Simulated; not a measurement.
**Geometry relaxation, with input and output: TaCo3 (part 1 of 2)**

TaCo3 (4 atoms in the cell), computed with DFT r2SCAN, scalar-relativistic, plane waves, PAW, spin-polarised.

The structure derives from an entry of the Crystallography Open Database. Figures and captions count atoms from 1; the log counts them from 0 in places.

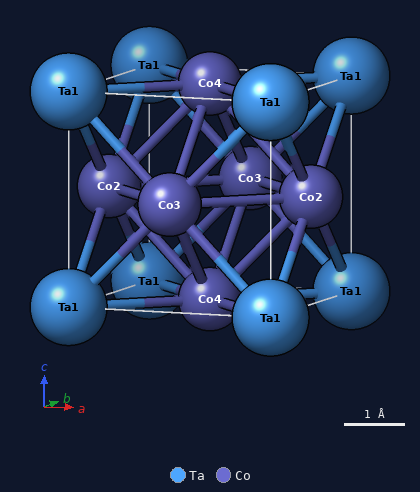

The structure as given in the input (ball-and-stick view of the cell of the calculation, seen slightly off an axis; atoms are numbered from 1 in the order of the input). An atom can appear more than once, as a periodic image. Near neighbours in the periodic cell (some may lie outside the picture): Ta has 12 Co at 2.60 Å; Co has 8 Co at 2.60 Å and 4 Ta at 2.60 Å.

**Results in brief**

| quantity | value |
| --- | --- |
| outcome | converged |
| space group (tolerance 0.01 Å) | Pm-3m (221) |
| electrons treated | 64 |
| free energy | −25339.2960 eV |
| Fermi energy | 19.999 eV |
| gap on the k-point mesh | none (metallic) |
| net moment of the cell | 1.79 μB |
| integrated absolute moment | 3.32 μB |
| pressure | −0.03 GPa |
| final volume | 47.39 Å³ |
| largest force (length of the vector) at the end | under 0.001 eV/Å |
| final cell | a = 3.619 Å, b = 3.619 Å, c = 3.619 Å, α = 90.00°, β = 90.00°, γ = 90.00° |
| hardware | 1 thread of Oxide Virtual Turin-like (Zen 5), 32 GiB of memory available, shared host |
| wall time | 56 s |
| peak memory | 0.53 GiB |

The electronic state found may not be the lowest one. Spin–orbit coupling is left out, which matters for Ta.

**The input**
```yaml
crystal:
  lattice:
    - [3.67, 0.0, 0.0]
    - [0.0, 3.67, 0.0]
    - [0.0, 0.0, 3.67]
  atoms:
    - { symbol: Ta, position: [0.0, 0.0, 0.0], spin: -0.35 }
    - { symbol: Co, position: [0.0, 0.5, 0.5], spin: 0.94 }
    - { symbol: Co, position: [0.5, 0.0, 0.5], spin: 0.94 }
    - { symbol: Co, position: [0.5, 0.5, 0.0], spin: 0.94 }
basis:
  ecutwfc: 500
kpoints:
  mp_grid: { grid: [6, 6, 6] }
hamiltonian:
  xc: r2scan
scf:
  occupations: { method: gaussian, width: 0.1 }
output:
  forces: true
  stress: true
  eigenvalues: true
  populations: true
magnetization:
  spin_polarized: true
relax:
  adjacent_minimum: "off"
  f_tol: 0.05
  max_steps: 80
  cell: { stress_tol: 0.5 }
```

Run as:
```bash
dft run input.yaml --threads 1 --pin off --max-ram 2560MiB --backend cpu --events-out ev --progress --plain --runs-dir out
```

**The program's output**
```
Engine: dft, x86_64-unknown-linux-gnu
Pseudopotentials: kind: paw
Pseudopotential: Ta, paw, valence charge 13, recommended cutoff 500 eV (meta_gga), Ta.paw
Pseudopotential: Co, paw, valence charge 17, recommended cutoff 500 eV (meta_gga), Co.paw
Functional definition: r2SCAN
  parameter k0 = 0.174
  parameter k1 = 0.065
  parameter a1 = 4.9479
  exchange = r2scan_x(k0 = k0, k1 = k1, a1 = a1)
  correlation = r2scan_c
Crystal: 4 atoms, lattice volume = 49.431 Å³
Basis set: ecut = 500 eV, 1237 PW (Γ), exchange–correlation on 108×108×108 points (64 copies of the dense FFT grid, shifted against one another)
Bands: 41, of which v1, the nominal top of the filled ones, is band 32 counted from 1 (31 counted from 0)
Symmetry: 48 space group operations
Space group: Pm-3m (ITA 221), of the structure as read, at distance tolerance 3.7e-5 Å
Magnetic group: BNS 221.92 (UNI 1594), of the structure as read, at distance tolerance 3.7e-5 Å
k-points: 20 of 216
Non-local potential: Ta, projectors of the file, l = 0: 3, l = 1: 2, l = 2: 2, l = 3: 1
Non-local potential: Co, projectors of the file, l = 0: 3, l = 1: 2, l = 2: 3, l = 3: 1
PAW form: soft (Blöchl's): semilocal exchange-correlation on the pseudo side does not see the compensation charge
PAW frozen core: Ta, regenerated for the run's functional (the file was generated under x = pbe(κ = 0.804, μ = 0.2195149727645171), c = pbe(β = 0.06672455060314922))
PAW frozen core: Co, regenerated for the run's functional (the file was generated under x = pbe(κ = 0.804, μ = 0.2195149727645171), c = pbe(β = 0.06672455060314922))
PAW one-centre angular grid: Ta, 590 points (default); XC on 160 Gauss nodes
PAW one-centre angular grid: Co, 590 points (default); XC on 160 Gauss nodes
Initial density: superposition of atomic densities (chi_scale 0.1, normalization cell)
Starting moments: Σ|m| = 3.17 μB on 4 of 4 sites
Initial wavefunctions: pseudopotential atomic-orbital guess
Functional: x = r2scan, c = r2scan; τ floored in thin density (d = 2e-4 eV/Å³)
SCF iter   1: F=—  HF=-25336.894390 eV  |F-HF|=—  |Δ(HF+E_count)|=         —  Δρ=5.63e-2 (↑4.15e-2 ↓5.63e-2)  dr2=2.62e0  dr2_τ=2.81e-2  dr2_m=5.88e-2  M=2.009 μB ∫|m|=3.062 μB  β_m=1.00  ethr=3.10e-3  ⟨swp⟩=5.8  Hψ=5304  notcnv=0
Mixer restart at iter 1: flushing history
preconditioner: auto → Kerker (q_TF=auto, 2.848 Å⁻¹)  [metal: Δε(μ)=0.046 eV  Ē_g=6.319 eV  σ=0.100 eV  W_gap=0.24  n_scr=18 (ndim 8)  ℏωp=29.9 eV  f_vac=0.000  D(μ)=2.85/eV (n_scr^D=26)]
spin=Collinear: Kerker preconditioning applied to the charge; magnetization (m = ρ↑ − ρ↓) channel mixes plain (no charge-response kernel on spin).
SCF iter   2: F=—  HF=-25336.463849 eV  |F-HF|=—  |Δ(HF+E_count)|=   4.31e-1  Δρ=2.16e-2 (↑1.91e-2 ↓2.16e-2)  dr2=7.95e-1  dr2_τ=1.71e-2  dr2_m=1.77e-2  M=1.955 μB ∫|m|=3.265 μB  β_m=1.00  ethr=3.10e-3  ⟨swp⟩=2.5  Hψ=2724  notcnv=0  defer=62  κ⁻¹=1.0e0(r=1)
SCF iter   3: F=—  HF=-25337.466807 eV  |F-HF|=—  |Δ(HF+E_count)|=    1.00e0  Δρ=1.82e-2 (↑1.82e-2 ↓1.76e-2)  dr2=7.78e-1  dr2_τ=2.21e-3  dr2_m=3.85e-3  M=1.943 μB ∫|m|=3.342 μB  β_m=1.00  ethr=1.24e-3  ⟨swp⟩=2.3  Hψ=1978  notcnv=0  defer=63  κ⁻¹=1.5e-2(r=2)
SCF iter   4: F=—  HF=-25338.801153 eV  |F-HF|=—  |Δ(HF+E_count)|=    1.33e0  Δρ=1.44e-2 (↑1.23e-2 ↓1.44e-2)  dr2=5.58e-1  dr2_τ=1.05e-3  dr2_m=2.41e-3  M=1.822 μB ∫|m|=3.391 μB  β_m=1.00  ethr=1.22e-3  ⟨swp⟩=2.8  Hψ=2589  notcnv=0  defer=64  κ⁻¹=7.5e-3(r=3)
SCF iter   5: F=—  HF=-25339.183242 eV  |F-HF|=—  |Δ(HF+E_count)|=   3.82e-1  Δρ=9.26e-3 (↑8.26e-3 ↓9.26e-3)  dr2=1.17e-1  dr2_τ=2.15e-3  dr2_m=1.22e-2  M=1.773 μB ∫|m|=3.461 μB  β_m=1.00  ethr=8.72e-4  ⟨swp⟩=3.0  Hψ=3150  notcnv=0  defer=65  κ⁻¹=4.8e-3(r=4)
SCF iter   6: F=—  HF=-25339.053693 eV  |F-HF|=—  |Δ(HF+E_count)|=         —  Δρ=6.57e-3 (↑6.57e-3 ↓6.55e-3)  dr2=3.85e-2  dr2_τ=1.65e-3  dr2_m=6.30e-5  M=1.761 μB ∫|m|=3.470 μB  β_m=1.00  ethr=1.83e-4  ⟨swp⟩=2.1  Hψ=2483  notcnv=0  defer=65
Mixer restart at iter 6: flushing history
SCF iter   7: F=—  HF=-25339.106280 eV  |F-HF|=—  |Δ(HF+E_count)|=   5.26e-2  Δρ=5.56e-3 (↑5.26e-3 ↓5.56e-3)  dr2=1.94e-2  dr2_τ=8.21e-4  dr2_m=3.56e-5  M=1.773 μB ∫|m|=3.472 μB  β_m=1.00  ethr=6.02e-5  ⟨swp⟩=2.0  Hψ=2424  notcnv=0  defer=65  κ⁻¹=1.0e0(r=1)
SCF iter   8: F=—  HF=-25339.174671 eV  |F-HF|=—  |Δ(HF+E_count)|=   6.84e-2  Δρ=4.57e-3 (↑4.07e-3 ↓4.57e-3)  dr2=1.66e-2  dr2_τ=4.11e-4  dr2_m=4.04e-5  M=1.790 μB ∫|m|=3.477 μB  β_m=1.00  ethr=3.04e-5  ⟨swp⟩=2.0  Hψ=2874  notcnv=0  defer=65  κ⁻¹=3.1e-3(r=2)
SCF iter   9: F=—  HF=-25339.212151 eV  |F-HF|=—  |Δ(HF+E_count)|=   3.75e-2  Δρ=2.47e-3 (↑2.47e-3 ↓2.16e-3)  dr2=3.80e-3  dr2_τ=3.56e-4  dr2_m=3.05e-5  M=1.797 μB ∫|m|=3.486 μB  β_m=1.00  ethr=2.60e-5  ⟨swp⟩=2.0  Hψ=2475  notcnv=0  defer=65  κ⁻¹=2.1e-3(r=3)
SCF iter  10: F=—  HF=-25339.230999 eV  |F-HF|=—  |Δ(HF+E_count)|=   1.88e-2  Δρ=1.09e-3 (↑9.99e-4 ↓1.09e-3)  dr2=1.15e-3  dr2_τ=1.89e-5  dr2_m=3.81e-6  M=1.804 μB ∫|m|=3.495 μB  β_m=1.00  ethr=5.94e-6  ⟨swp⟩=2.0  Hψ=3362  notcnv=0  defer=65  κ⁻¹=1.4e-3(r=4)
SCF iter  11: F=—  HF=-25339.230637 eV  |F-HF|=—  |Δ(HF+E_count)|=   3.62e-4  Δρ=5.58e-4 (↑5.06e-4 ↓5.58e-4)  dr2=3.59e-4  dr2_τ=3.86e-6  dr2_m=9.11e-7  M=1.803 μB ∫|m|=3.493 μB  β_m=1.00  ethr=1.80e-6  ⟨swp⟩=1.6  Hψ=1967  notcnv=0  defer=65  κ⁻¹=6.5e-4(r=5)
SCF iter  12: F=—  HF=-25339.231267 eV  |F-HF|=—  |Δ(HF+E_count)|=   6.30e-4  Δρ=2.21e-4 (↑2.21e-4 ↓1.41e-4)  dr2=1.93e-5  dr2_τ=5.12e-6  dr2_m=1.77e-6  M=1.804 μB ∫|m|=3.491 μB  β_m=1.00  ethr=5.61e-7  ⟨swp⟩=2.0  Hψ=2721  notcnv=0  defer=65  κ⁻¹=3.4e-5(r=6)
SCF iter  13: F=—  HF=-25339.231287 eV  |F-HF|=—  |Δ(HF+E_count)|=   2.03e-5  Δρ=1.52e-4 (↑1.52e-4 ↓1.20e-4)  dr2=1.01e-5  dr2_τ=4.37e-7  dr2_m=4.02e-7  M=1.805 μB ∫|m|=3.490 μB  β_m=1.00  ethr=3.02e-8  ⟨swp⟩=2.5  Hψ=2688  notcnv=0  defer=65  κ⁻¹=3.3e-5(r=7)
SCF iter  14: F=—  HF=-25339.231296 eV  |F-HF|=—  |Δ(HF+E_count)|=   8.70e-6  Δρ=5.08e-5 (↑5.08e-5 ↓4.74e-5)  dr2=9.59e-7  dr2_τ=9.60e-8  dr2_m=7.49e-9  M=1.805 μB ∫|m|=3.489 μB  β_m=1.00  ethr=1.58e-8  ⟨swp⟩=2.0  Hψ=2913  notcnv=0  defer=65  κ⁻¹=2.1e-5(r=8)
SCF iter  15: F=—  HF=-25339.231300 eV  |F-HF|=—  |Δ(HF+E_count)|=   3.63e-6  Δρ=1.91e-5 (↑1.86e-5 ↓1.91e-5)  dr2=1.82e-7  dr2_τ=1.73e-8  dr2_m=3.48e-8  M=1.805 μB ∫|m|=3.489 μB  β_m=1.00  ethr=1.50e-9  ⟨swp⟩=2.0  Hψ=2922  notcnv=0  defer=65  κ⁻¹=2.8e-6(r=8)
SCF iter  16: F=—  HF=-25339.231301 eV  |F-HF|=—  |Δ(HF+E_count)|=   1.45e-6  Δρ=7.59e-6 (↑7.59e-6 ↓7.22e-6)  dr2=4.74e-8  dr2_τ=1.70e-9  dr2_m=6.77e-10  M=1.805 μB ∫|m|=3.490 μB  β_m=1.00  ethr=2.84e-10  ⟨swp⟩=2.1  Hψ=2937  notcnv=0  defer=65  κ⁻¹=4.8e-7(r=8)
SCF iter  17: F=—  HF=-25339.231301 eV  |F-HF|=—  |Δ(HF+E_count)|=   9.90e-8  Δρ=7.24e-6 (↑5.29e-6 ↓7.24e-6)  dr2=3.61e-8  dr2_τ=6.85e-10  dr2_m=1.28e-9  M=1.805 μB ∫|m|=3.490 μB  β_m=1.00  ethr=7.41e-11  ⟨swp⟩=2.0  Hψ=2264  notcnv=0  defer=65  κ⁻¹=1.4e-7(r=8)
SCF iter  18: F=-25339.231301 eV  HF=-25339.231301 eV  |F-HF|=5.42e-9  |Δ(HF+E_count)|=   1.26e-7  Δρ=4.46e-6 (↑2.19e-6 ↓4.46e-6)  dr2=1.20e-8  dr2_τ=2.18e-10  dr2_m=1.42e-9  M=1.805 μB ∫|m|=3.490 μB  ethr=5.64e-11  ⟨swp⟩=8.8  Hψ=6547  notcnv=0
SCF 1 converged in 18 iterations: F = -25339.231301 eV  dr2 = 1.20e-8
  greatest PAW one-centre occupation: 1.003 electrons in one spin orbital (limit 2), on the Co atom at site 2 (counted from 0), in its partial waves of l = 1
relax step   1: F+E_penalty+E_count = -25339.23130149 eV  Δ(F+E_penalty+E_count) = +0.000e0 eV  max|allowed force component| = 8.224e-29 eV/Å  Δτ_max = 0.0000 Å  P = -9.740 GPa  Ω = 49.431 Å³  (18 SCF iters, dr2 threshold 1.00e-7 eV, accepted)
Crystal: 4 atoms, lattice volume = 47.391 Å³
Basis set: ecut = 500 eV, 1213 PW (Γ), exchange–correlation on 108×108×108 points (64 copies of the dense FFT grid, shifted against one another)
Initial density: handed on by an earlier stage of this run
Starting moments: Σ|m| = 3.17 μB on 4 of 4 sites; this step starts from the density that it was given
Initial wavefunctions: those handed on with the density
iter 1 solved again at ethr=7.47e-5 eV; its pass at ethr=3.10e-3 eV (dr2=4.78e-2 eV) is discarded
SCF iter   1: F=—  HF=-25339.145465 eV  |F-HF|=—  |Δ(HF+E_count)|=         —  Δρ=1.03e-2 (↑1.03e-2 ↓5.12e-3)  dr2=6.89e-2  dr2_τ=4.81e-2  dr2_m=3.73e-3  M=1.810 μB ∫|m|=3.341 μB  β_m=1.00  ethr=7.47e-5  ⟨swp⟩=1.8  Hψ=7364  notcnv=0
eigensolver tolerance schedule calibrated: the retry pair's looser diagonalisation under-reported the residual by θ = 0.31 (0.19/decade); ethr = c·dr2/N_el runs at the constant in force after the calibration composes with the one it found (an armed cap, an earlier calibration), c = 2.8e-2
preconditioner: auto → Kerker (q_TF=auto, 2.868 Å⁻¹)  [metal: Δε(μ)=0.048 eV  Ē_g=6.563 eV  σ=0.100 eV  W_gap=0.27  n_scr=18 (ndim 8)  ℏωp=30.5 eV  f_vac=0.000  D(μ)=2.74/eV (n_scr^D=26)]
spin=Collinear: Kerker preconditioning applied to the charge; magnetization (m = ρ↑ − ρ↓) channel mixes plain (no charge-response kernel on spin).
SCF iter   2: F=—  HF=-25339.283297 eV  |F-HF|=—  |Δ(HF+E_count)|=   1.38e-1  Δρ=2.05e-3 (↑1.84e-3 ↓2.05e-3)  dr2=1.75e-3  dr2_τ=3.52e-4  dr2_m=3.42e-5  M=1.804 μB ∫|m|=3.331 μB  β_m=1.00  ethr=3.01e-5  ⟨swp⟩=2.0  Hψ=3283  notcnv=0  κ⁻¹=1.0e0(r=1)
SCF iter   3: F=—  HF=-25339.288973 eV  |F-HF|=—  |Δ(HF+E_count)|=   5.68e-3  Δρ=1.32e-3 (↑1.02e-3 ↓1.32e-3)  dr2=6.05e-4  dr2_τ=3.86e-5  dr2_m=2.23e-5  M=1.802 μB ∫|m|=3.325 μB  β_m=1.00  ethr=7.64e-7  ⟨swp⟩=2.0  Hψ=3054  notcnv=0  κ⁻¹=2.1e-3(r=2)
SCF iter   4: F=—  HF=-25339.293233 eV  |F-HF|=—  |Δ(HF+E_count)|=   4.26e-3  Δρ=9.76e-4 (↑7.79e-4 ↓9.76e-4)  dr2=5.32e-4  dr2_τ=1.60e-5  dr2_m=6.28e-6  M=1.800 μB ∫|m|=3.320 μB  β_m=1.00  ethr=2.64e-7  ⟨swp⟩=2.0  Hψ=2915  notcnv=0  defer=2  κ⁻¹=5.2e-4(r=3)
SCF iter   5: F=—  HF=-25339.295736 eV  |F-HF|=—  |Δ(HF+E_count)|=   2.50e-3  Δρ=7.66e-4 (↑6.90e-4 ↓7.66e-4)  dr2=6.09e-4  dr2_τ=5.55e-6  dr2_m=1.18e-6  M=1.797 μB ∫|m|=3.319 μB  β_m=1.00  ethr=2.32e-7  ⟨swp⟩=2.0  Hψ=2913  notcnv=0  defer=17  κ⁻¹=8.1e-6(r=4)
SCF iter   6: F=—  HF=-25339.296038 eV  |F-HF|=—  |Δ(HF+E_count)|=   3.02e-4  Δρ=6.64e-4 (↑5.38e-4 ↓6.64e-4)  dr2=4.13e-4  dr2_τ=4.54e-6  dr2_m=2.10e-6  M=1.797 μB ∫|m|=3.319 μB  β_m=1.00  ethr=2.32e-7  ⟨swp⟩=1.1  Hψ=1643  notcnv=0  defer=20  κ⁻¹=8.0e-6(r=5)
SCF iter   7: F=—  HF=-25339.297099 eV  |F-HF|=—  |Δ(HF+E_count)|=   1.06e-3  Δρ=2.19e-4 (↑2.19e-4 ↓1.31e-4)  dr2=2.08e-5  dr2_τ=4.85e-7  dr2_m=2.77e-6  M=1.795 μB ∫|m|=3.317 μB  β_m=1.00  ethr=1.81e-7  ⟨swp⟩=2.1  Hψ=2926  notcnv=0  defer=35  κ⁻¹=1.1e-6(r=6)
SCF iter   8: F=—  HF=-25339.297145 eV  |F-HF|=—  |Δ(HF+E_count)|=   4.63e-5  Δρ=1.34e-4 (↑1.34e-4 ↓1.32e-4)  dr2=1.75e-5  dr2_τ=2.63e-7  dr2_m=6.53e-8  M=1.795 μB ∫|m|=3.315 μB  β_m=1.00  ethr=9.07e-9  ⟨swp⟩=2.0  Hψ=2921  notcnv=0  defer=35  κ⁻¹=3.1e-7(r=7)
SCF iter   9: F=—  HF=-25339.297160 eV  |F-HF|=—  |Δ(HF+E_count)|=   1.45e-5  Δρ=6.46e-5 (↑6.46e-5 ↓5.47e-5)  dr2=3.18e-6  dr2_τ=3.63e-8  dr2_m=4.16e-8  M=1.794 μB ∫|m|=3.315 μB  β_m=1.00  ethr=7.66e-9  ⟨swp⟩=2.0  Hψ=2438  notcnv=0  defer=35  κ⁻¹=2.6e-7(r=8)
SCF iter  10: F=—  HF=-25339.297163 eV  |F-HF|=—  |Δ(HF+E_count)|=   3.22e-6  Δρ=3.26e-5 (↑3.26e-5 ↓3.00e-5)  dr2=1.04e-6  dr2_τ=1.02e-8  dr2_m=1.11e-8  M=1.794 μB ∫|m|=3.315 μB  β_m=1.00  ethr=1.39e-9  ⟨swp⟩=2.1  Hψ=2621  notcnv=0  defer=35  κ⁻¹=1.9e-5(r=8)
SCF iter  11: F=—  HF=-25339.297163 eV  |F-HF|=—  |Δ(HF+E_count)|=   4.88e-7  Δρ=2.97e-5 (↑1.81e-5 ↓2.97e-5)  dr2=6.87e-7  dr2_τ=3.39e-9  dr2_m=1.91e-8  M=1.794 μB ∫|m|=3.315 μB  β_m=1.00  ethr=4.55e-10  ⟨swp⟩=3.0  Hψ=3165  notcnv=0  defer=35  κ⁻¹=8.1e-6(r=8)
SCF iter  12: F=—  HF=-25339.297164 eV  |F-HF|=—  |Δ(HF+E_count)|=   3.67e-7  Δρ=1.06e-5 (↑1.06e-5 ↓7.81e-6)  dr2=7.98e-8  dr2_τ=7.43e-10  dr2_m=1.17e-9  M=1.794 μB ∫|m|=3.315 μB  β_m=1.00  ethr=3.00e-10  ⟨swp⟩=2.0  Hψ=2915  notcnv=0  defer=35  κ⁻¹=3.2e-6(r=8)
SCF iter  13: F=-25339.297163 eV  HF=-25339.297164 eV  |F-HF|=1.20e-7  |Δ(HF+E_count)|=   8.32e-8  Δρ=2.15e-5 (↑1.11e-5 ↓2.15e-5)  dr2=3.54e-7  dr2_τ=1.91e-9  dr2_m=1.29e-8  M=1.794 μB ∫|m|=3.315 μB  ethr=3.48e-11  ⟨swp⟩=3.9  Hψ=5206  notcnv=0
the search or the solves at the SCF's close seem to have found levels that the self-consistency loop had missed (the run counts 1). By its estimate they hold under 1e-12 electrons; where the run keeps them, the occupations were computed again with them
SCF 2 converged in 13 iterations: F = -25339.297163 eV  dr2 = 3.54e-7
relax step   2: F+E_penalty+E_count = -25339.29716348 eV  Δ(F+E_penalty+E_count) = -6.586e-2 eV  max|allowed force component| = 3.473e-29 eV/Å  Δτ_max = 0.0000 Å  P = +0.001 GPa  Ω = 47.391 Å³  energy of the carried Pulay correction = +1.396e-3 eV  (13 SCF iters, dr2 threshold 4.00e-7 eV, accepted)
Initial wavefunctions: pseudopotential atomic-orbital guess (no wavefunctions were taken with the density)
iter 1 solved again at ethr=1.96e-8 eV; its pass at ethr=3.10e-3 eV (dr2=1.25e-5 eV) is discarded
```
